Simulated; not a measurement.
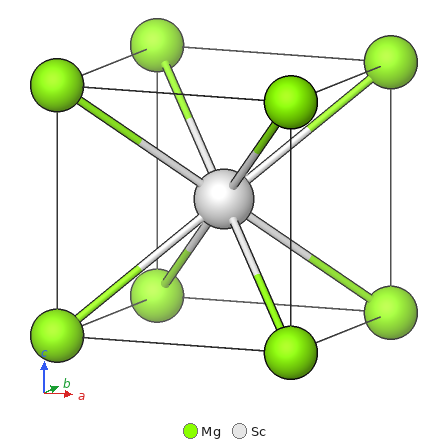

System: MgSc, space group Pm-3m (No. 221). The picture shows the cell.

Structure:
```xyz
2
Lattice="3.5965 0.0000 0.0000 0.0000 3.5965 0.0000 0.0000 0.0000 3.5965" Properties=species:S:1:pos:R:3 pbc="T T T"
Mg    0.0000    0.0000    0.0000
Sc    1.7982    1.7982    1.7982
```

Computed with an electronic-structure code: all atoms of one element of a crystal moved along a line, all else fixed, by plane-wave density functional theory with PAW datasets, free energies less that of the undisturbed cell; scalar-relativistic. Level: LDA, no spin polarisation.

wave cutoff 420 eV; k mesh 14×14×14; occupations Gaussian; smearing width 0.15 eV; k shift (0, 0, 0) (mesh steps); start as given; moved element Sc; direction (0.5774, 0.5774, 0.5774) (Cartesian unit vector).

The points at displacement −0.15, −0.05, 0.1 and 0.2 follow from computed ones by symmetry.

What does the calculation give for the energy change and force along the direction (sum over moved atoms) against displacement? The displacement takes the values −0.200, −0.150, −0.100, −0.050, 0.000, 0.050, 0.100, 0.125, 0.150, 0.175, 0.200 Å.

The energy rises on both sides of the starting structure, which is therefore the lowest of these points. The energy change is 0.0713 eV/cell at displacement −0.200 Å and 0.0713 eV/cell at 0.200 Å; the lowest computed point is at displacement 0.000 Å (0.0000 eV/cell), in a single well. The force along the direction (sum over moved atoms) falls from 0.73 eV/Å at displacement −0.200 Å to −0.73 eV/Å at 0.200 Å, and changes sign near 0.000 Å. The harmonic force constant k (E = k x²/2 near the start) is 3.5 eV/Å².

```tsv
displacement (Å)	energy change (eV/cell)	force along the direction (sum over moved atoms) (eV/Å)
-0.200	0.0713	0.73
-0.150	0.0398	0.54
-0.100	0.0176	0.35
-0.050	0.0044	0.18
0.000	0.0000	0.00
0.050	0.0044	-0.18
0.100	0.0176	-0.35
0.125	0.0276	-0.44
0.150	0.0398	-0.54
0.175	0.0544	-0.63
0.200	0.0713	-0.73
```

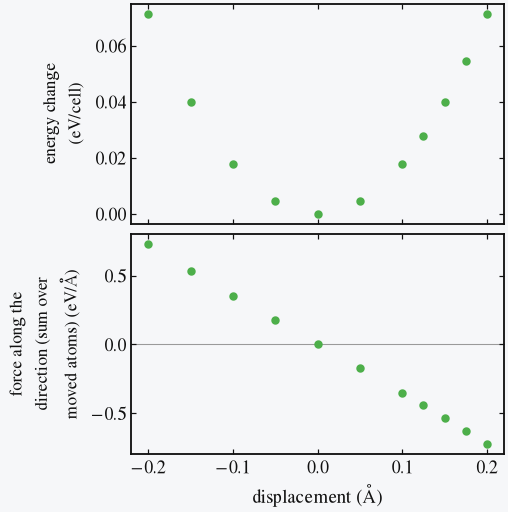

Keep in mind: reference crystal is not relaxed.

Run times: 7 of the runs behind this (LDA single point; inputs of 2 atoms) took 4.8 to 18 s of wall time each (median 18 s), on one thread (processor not recorded). The program was a development build.
